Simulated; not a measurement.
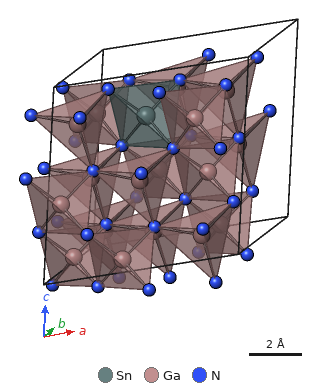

Starting structure of a defect cell of composition Ga$_{17}$SnN$_{18}$ (cell charge +1). The picture is a polyhedral view of the cell of the calculation, seen slightly off an axis.

Theory: DFT PBE, scalar-relativistic, plane waves, PAW.

Settings: plane-wave cutoff 420 eV; k-point mesh 2 × 2 × 2; occupations gaussian; smearing width 0.02 eV; mesh shifted by (0.5, 0.5, 0.5); no spin polarisation; atoms relaxed in a fixed cell; force threshold 0.03 eV/Å; at most 40 steps.

```
CELL_PARAMETERS angstrom
4.82754 2.78718 5.24311
-4.82754 2.78718 5.24311
0.00000 -5.57436 5.24311
ATOMIC_POSITIONS crystal
Sn 0.38918 0.38918 0.72252
Ga 0.38901 0.72509 0.38598
Ga 0.72509 0.05265 0.72234
Ga 0.38901 0.05265 0.05843
Ga 0.72509 0.38901 0.38598
Ga 0.05265 0.72509 0.72234
Ga 0.72204 0.72204 0.05537
Ga 0.05469 0.05469 0.38802
Ga 0.05265 0.38901 0.05843
Ga 0.44494 0.78377 0.77827
Ga 0.44354 0.10667 0.44000
Ga 0.78377 0.44494 0.77827
Ga 0.44494 0.44494 0.11711
Ga 0.77752 0.77752 0.44397
Ga 0.10667 0.10667 0.77687
Ga 0.77752 0.11064 0.11086
Ga 0.10667 0.44354 0.44000
Ga 0.11064 0.77752 0.11086
N 0.52312 0.52312 0.85645
N 0.51397 0.84584 0.51466
N 0.84584 0.18132 0.84730
N 0.51397 0.18132 0.17917
N 0.84584 0.51397 0.51466
N 0.18132 0.84584 0.84730
N 0.84750 0.84750 0.18083
N 0.18083 0.18083 0.51416
N 0.18132 0.51397 0.17917
N 0.22628 0.57936 0.55961
N 0.23597 0.90298 0.23631
N 0.57936 0.22628 0.55961
N 0.22628 0.22628 0.91270
N 0.57068 0.57068 0.23879
N 0.90298 0.90298 0.56930
N 0.57068 0.90546 0.90401
N 0.90298 0.23597 0.23631
N 0.90546 0.57068 0.90401
```

Q: Predict the outcome.

A: The atom that moves furthest is N19 (0.050 Å along [−1 −1 −1]). By element the largest moves are N 0.050 Å, Sn 0.013 Å, Ga 0.011 Å. The cell doesn't change. Near-neighbour distances that change, for instance: Sn1–N19 2.107 → 2.070 Å, Sn1–N28 2.093 → 2.060 Å, Ga11–N30 1.969 → 1.985 Å, Ga10–N19 1.966 → 1.981 Å. After 2 accepted moves (3 points after the start) the energy has fallen by 64.2 meV per cell of the calculation. The largest force component goes from 0.77 to 0.026 eV/Å. 1 step only repeated the SCF at the same geometry.

Step by step:

| step | E − E(0), meV/atom | largest force component, eV/Å | note |
| --- | --- | --- | --- |
| 0 | 0.00 | 0.7741 |  |
| 1 | -1.65 | 0.1590 |  |
| 2 | -1.78 | 0.0262 |  |
| 3 | -1.78 | 0.0261 | same geometry, SCF repeated |

Limits of the set-up: the periodic images lie only 7.7 Å apart, so the values are limited by the cell's size; the cell is charged, on a uniform background, and energies carry no finite-size correction.

The PBE relaxation behind this (36 atoms in its input) needed 26 s (wall time) on 8 threads of Arm Neoverse V1, with a peak memory of 1.2 GiB. Launch command: `dft run input.yaml --threads 8 --pin off --max-ram 16384MiB --backend cpu --events-out ev --progress --plain --runs-dir out`. The host was shared, so the time is rough. The program was a development build.
